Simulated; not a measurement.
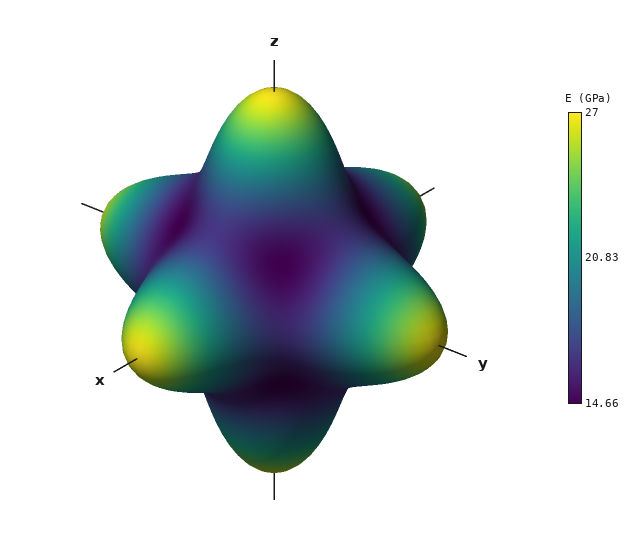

Calculation: plane-wave DFT, no spin polarisation; elastic constants in Voigt order on the axes of the given cell. Level: LDA.

```csv
setting,value
k mesh,5×5×5
occupations,fixed
potentials,built-in PAW
wave cutoff,420 eV
density cutoff,1680 eV
program settings,xc grid level 1
```

Structure:
```
CELL_PARAMETERS angstrom
0.00000 3.30000 3.30000
3.30000 0.00000 3.30000
3.30000 3.30000 0.00000
ATOMIC_POSITIONS crystal
Br 0.50000 0.50000 0.50000
K 0.00000 0.00000 0.00000
```

**Figure.** Young's modulus as a surface whose radius and colour give its value in each direction for KBr, space group Fm-3m (No. 225).

Over all directions E runs from 14.7 to 27.0 GPa, a ratio of 1.84. E is 27.0 GPa along x, y and z alike, and 14.7 GPa along the body diagonal x + y + z. The Hill averages are K = 11.5 GPa and G = 7.8 GPa; K/G = 1.47.

Run time: the LDA elastic-constant run behind this (2 atoms in its input) took 0.93 s of wall time on 2 threads of AMD EPYC 9R45 (Zen 5), with a peak memory of 0.35 GiB. The host was shared, and the program was a development build.
